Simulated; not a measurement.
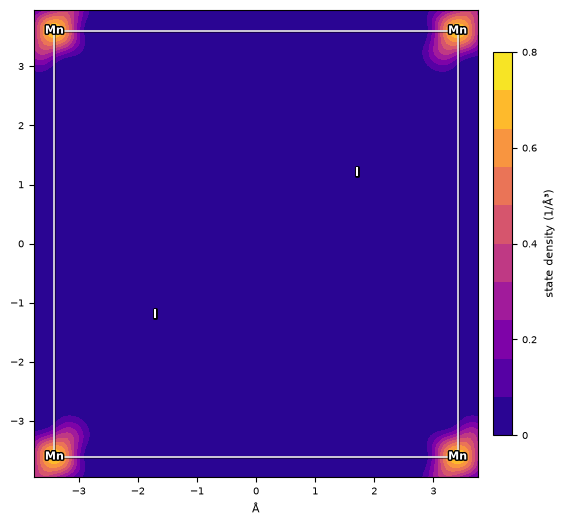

Figure. MnI$_{2}$. Density of the Kohn–Sham states from −0.6 to 0.0 eV about the valence-band maximum (the top of the valence band), scaled to one electron a cell: a map on the (110) plane of the conventional cell.

Space group P-3m1; not relaxed (largest force 0.4 eV/Å); spin-polarised. Net moment 5.0 μB in the 3-atom cell of the calculation; not all magnetic orders were tried. Spin-orbit coupling, left out here, splits and shifts the levels of such heavy elements, by tenths of an eV up to several eV.

Computed with an electronic-structure code, DFT PBE, scalar-relativistic, plane waves, PAW.

The plotted fields are those of the smooth pseudo-waves, so they aren't physical inside the PAW spheres.

**Describe these states.**

Löwdin projections on the PAW files' atomic orbitals give I 5p (75 %) and Mn 3d (25 %).
- In space (atomic cells sized by Bader volumes) the density divides as I about 70 % and Mn about 30 %.
- Its net spin polarisation is +100 % (up less down).
- Little of the density lies between the atoms' surroundings.

Run time: 16 s on 2 threads of Arm Neoverse N1, on a shared host, peak memory 0.51 GiB.
